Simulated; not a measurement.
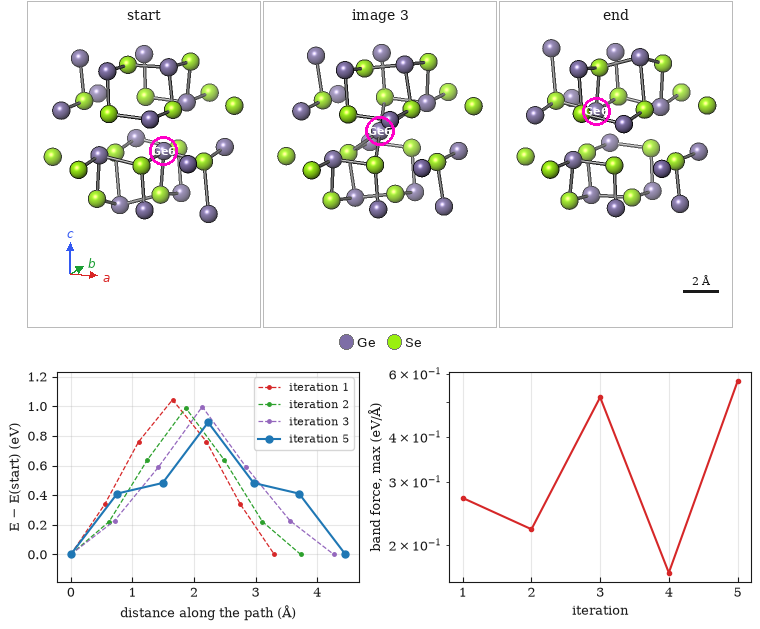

NEB run on a defect cell of composition Ge7Se8 (cell charge −2) with a Ge vacancy (15 atoms in the cell). Images are numbered from 0 (start) to 6 (end). The plot follows the band through its iterations. Style: ball-and-stick. Shown: the atoms within 5.8 Å of the middle of the path, slightly off an axis. The moving atom is ringed, with any periodic copies. Bonds to atoms that aren't drawn are left out.

Computed with DFT PBE+D3(BJ), scalar-relativistic, plane waves, PAW.

Input file:
```yaml
crystal:
  lattice:
    - [0.0, -3.8767405791, -4.4288126076]
    - [0.0, -3.8767405791, 4.4288126076]
    - [-10.962394547, 0.0, 0.0]
  atoms:
    - { symbol: Ge, position: [0.2916987737, 0.9583012263, 0.6269255865] }
    - { symbol: Ge, position: [0.3062268727, 0.4323829087, 0.8652548885] }
    - { symbol: Ge, position: [0.8176170913, 0.9437731273, 0.8652548885] }
    - { symbol: Ge, position: [0.7133337028, 0.5366662972, 0.0842471156] }
    - { symbol: Ge, position: [0.1883044643, 0.0616955357, 0.1231580078] }
    - { symbol: Ge, position: [0.1953933237, 0.5682434229, 0.3956312244] }
    - { symbol: Ge, position: [0.6817565771, 0.0546066763, 0.3956312244] }
    - { symbol: Se, position: [0.8673037747, 0.3826962253, 0.8620757114] }
    - { symbol: Se, position: [0.3663279487, 0.8836720513, 0.8568872894] }
    - { symbol: Se, position: [0.3732153459, 0.3872246796, 0.643394231] }
    - { symbol: Se, position: [0.8627753204, 0.8767846541, 0.643394231] }
    - { symbol: Se, position: [0.623773827, 0.626226173, 0.3540997569] }
    - { symbol: Se, position: [0.127893226, 0.122106774, 0.3547610464] }
    - { symbol: Se, position: [0.1366824078, 0.6202113521, 0.153019656] }
    - { symbol: Se, position: [0.6297886479, 0.1133175922, 0.153019656] }
total_charge: -2
basis:
  ecutwfc: 420
kpoints:
  mp_grid: { grid: [4, 4, 2] }
hamiltonian:
  xc: pbe
  dispersion: d3bj
scf:
  occupations: { method: gaussian, width: 0.05 }
output:
  forces: true
neb:
  images: 5
  f_tol: 0.05
  max_iterations: 5
  order_check: false
  final_atoms:
    - { symbol: Ge, position: [0.3182406004, 0.9453950636, 0.6043680216] }
    - { symbol: Ge, position: [0.2866615139, 0.4633384861, 0.9157655918] }
    - { symbol: Ge, position: [0.8116959042, 0.9383040958, 0.8768341579] }
    - { symbol: Ge, position: [0.6937720148, 0.5676136292, 0.1347430619] }
    - { symbol: Ge, position: [0.1823863708, 0.0562279852, 0.1347430619] }
    - { symbol: Ge, position: [-0.1953950636, 0.4317593996, 0.6043680216] }
    - { symbol: Ge, position: [0.708305332, 0.041694668, 0.3730713781] }
    - { symbol: Se, position: [0.86332045, 0.379789431, 0.8469825167] }
    - { symbol: Se, position: [0.370210569, 0.88667955, 0.8469825167] }
    - { symbol: Se, position: [0.3762270218, 0.3737729782, 0.6459042871] }
    - { symbol: Se, position: [0.8721022359, 0.8778977641, 0.6452334427] }
    - { symbol: Se, position: [0.6267775664, 0.6127699025, 0.3566043017] }
    - { symbol: Se, position: [0.1372300975, 0.1232224336, 0.3566043017] }
    - { symbol: Se, position: [0.1326939136, 0.6173060864, 0.1379297268] }
    - { symbol: Se, position: [0.6336801692, 0.1163198308, 0.1431110981] }
  climbing: immediate
```

Command:
```bash
dft run input.yaml --threads 4 --pin off --max-ram 9216MiB --backend cpu --events-out ev --progress --plain --runs-dir out
```

Did the band converge, and can the barrier be trusted?

Answer. The result isn't final. The band hadn't converged when the run stopped after 5 iterations. The largest component of the band force went from 0.27 to 0.57 eV/Å. The barrier read from it is provisional: over the last two iterations the highest image moved from 1.00 eV to 0.89 eV. The first iteration put the highest image at 1.04 eV. The two ends have the same energy, and the highest point, image 3, lies 0.89 eV above the start.

Limits of the set-up: the periodic images lie only 5.9 Å apart, so the values are limited by the cell's size; the cell is charged, on a uniform background, and energies carry no finite-size correction.

The run took 5.1 min on 4 threads of AMD EPYC 9R45 96-Core Processor (Zen 5), on a shared host, peak memory 4.3 GiB.
